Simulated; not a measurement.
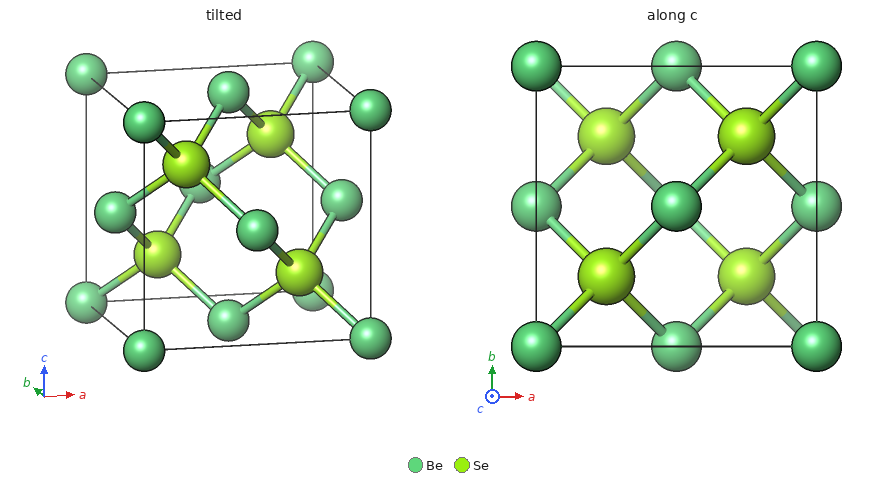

We look at a ball-and-stick model of the crystal slightly off an axis and along the c axis. The box is the conventional unit cell; atoms on or close to its faces, edges and corners are drawn wherever they repeat.

BeSe, space group F-43m (No. 216), a = 5.16 Å, b = 5.16 Å, c = 5.16 Å, α = 90.00°, β = 90.00°, γ = 90.00°.

All computed values are from G0W0 on PBE, plane waves, PAW. Settings: an energy cutoff of 420 eV, k-points about 0.35 Å⁻¹ apart, no spin polarisation.

Question: Metal or not?

Answer: A semiconductor with a GW gap of 3.75 eV on the k-mesh; by the Kohn–Sham levels that the GW step starts from, with a gap of 2.65 eV, indirect; the smallest direct gap is 4.29 eV.

Source of the structure: a structure listed in the Materials Project. Earlier steps of the study may have refined or changed the cell and positions. It went into a calculation with the program.

Cost: the run behind this (2 atoms in its input) took 1.9 min of wall time on one NVIDIA H100 GPU, with 2 threads of AMD EPYC 7R13 (Zen 3). The host was shared, and the program was a development build.
